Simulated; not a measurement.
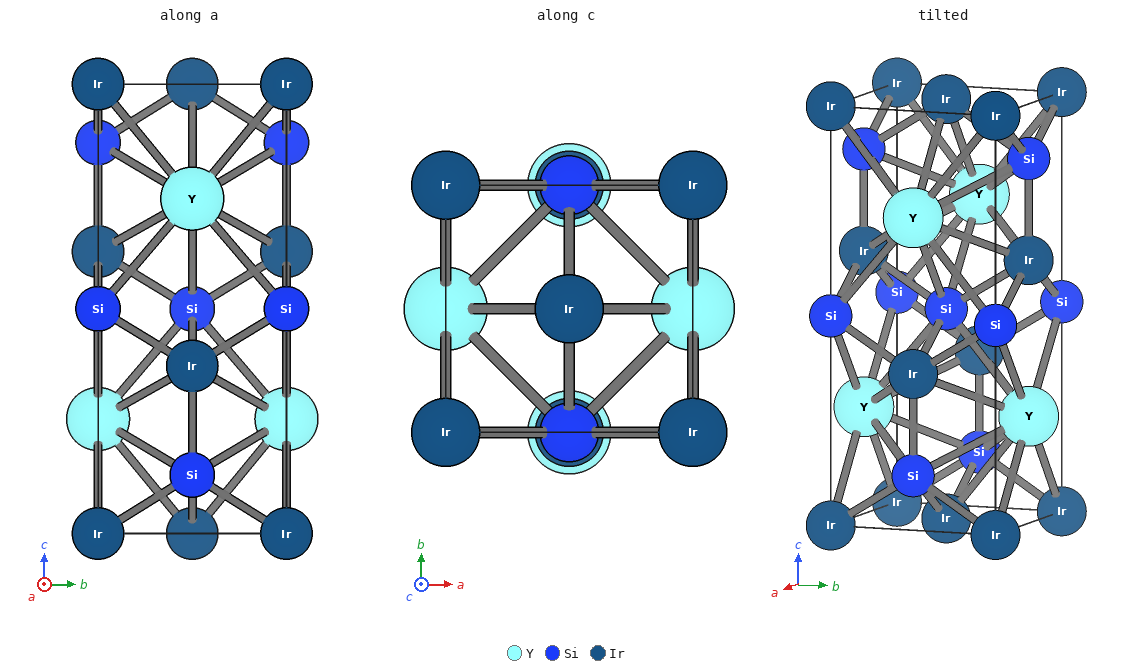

Structure drawing (ball-and-stick), viewed along the a axis, along the c axis and slightly off an axis. The conventional unit cell is outlined; an atom on or near a face, edge or corner is repeated at each equivalent position.

The box has a = 4.173 Å, b = 4.173 Å, c = 9.954 Å, α = 90.00°, β = 90.00°, γ = 90.00°.

Determine the stoichiometry.

Answer. YSi2Ir2. The cell holds 2 Y, 4 Si, 4 Ir, counting shared atoms by their share.

Give the space group.

Answer. P4/nmm (No. 129), with Y on 2c, Si on 2b, Si on 2c, Ir on 2a and Ir on 2c.

Origin of the cell: a measured structure from the Crystallography Open Database. It was relaxed at fixed volume with the program, DFT PBEsol, scalar-relativistic, plane waves, PAW.

At this level of theory the cell isn't at rest (stretched, at -10 GPa), so its distances can differ from those at equilibrium, the more so the softer the solid.

Time and hardware: a run of the PBEsol fixed-volume relaxation behind this (10 atoms in its input) took 1.9 min (wall time) on 2 threads of Arm Neoverse V1, with a peak memory of 0.82 GiB. The host was shared with other jobs. The program was a development build.
